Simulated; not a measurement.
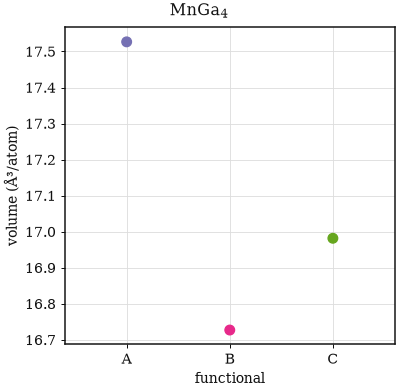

The plot gives the computed volume by functional for MnGa₄, space group Im-3m (No. 229). The labels are replaced by letters. In alphabetical order the cases are: PBE; PBE+D3(BJ); PBEsol.

The cell holds 5 atoms.

How it was computed, with an electronic-structure code: volume and cell lengths of one structure relaxed by several density functionals; plane waves with PAW datasets, Γ-centred k mesh. All runs: collinear spin. The state reached is ferromagnetic.

- occupations: Gaussian
- smearing width: 0.1 eV

The space group named is that of the starting cell.

Which letter stands for which functional?

A: PBE (17.5 Å³/atom); B: PBEsol (16.7 Å³/atom); C: PBE+D3(BJ) (17.0 Å³/atom).

Time and hardware: 3 of the runs behind this needed 2.7 to 4.3 min of wall time each, on one thread of Arm Neoverse N1 or Intel Xeon at 2.7 GHz. Shared hosts; development build.
